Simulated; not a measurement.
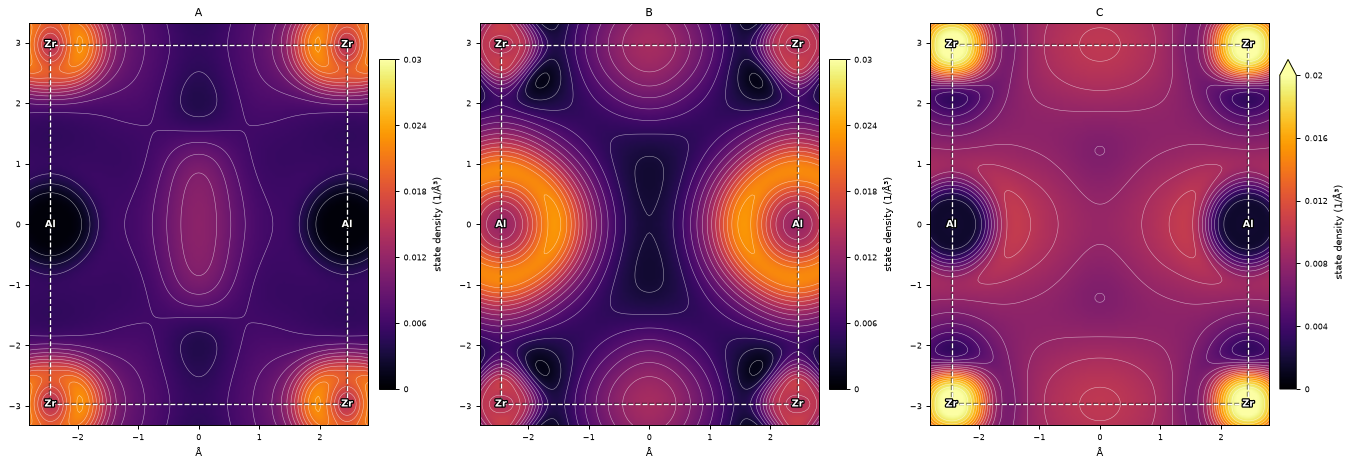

Zr2Al: densities of the states in three energy windows, on the (100) plane of the conventional cell.

Space group P6_3/mmc. The cell comes from a database of computed structures, not from a measurement.

Theory: DFT PBE, scalar-relativistic, plane waves, PAW.

Core electrons are frozen (PAW), so the fields are smoothed inside the atomic spheres.

The windows, about the Fermi level, are −7.2 to −4.4 eV, −3.6 to −2.4 eV and −1.2 to 0.0 eV. Which panel shows which?

Answer. Panel A: −1.2 to 0.0 eV, the filled states just under the Fermi level, mainly Zr 4d (80 %) and Al 3p (20 %).
Panel B: −7.2 to −4.4 eV, a separate group of bands, mainly Al 3s (45 %), Zr 5s (25 %) and Zr 4d (25 %).
Panel C: −3.6 to −2.4 eV, the lower third of the occupied valence band, mainly Zr 4d (40 %), Al 3p (35 %) and Zr 5s (20 %).
The characters are Löwdin shares on a minimal set of atomic orbitals. At the bottom of an sp band the diffuse p orbitals of such a set take a share of s-like charge between the atoms, so the p share there is overstated.

Run times: of two timed runs behind this (inputs of 6 atoms), the shorter needed 7.5 s of wall time and the longer 27 s, on 2 threads of Arm Neoverse V1. Launch command: `dft run input.yaml --threads 2 --pin off --max-ram 4096MiB --backend cpu --events-out ev --progress --plain --runs-dir out`. The hosts were shared with other jobs. The program was a development build.
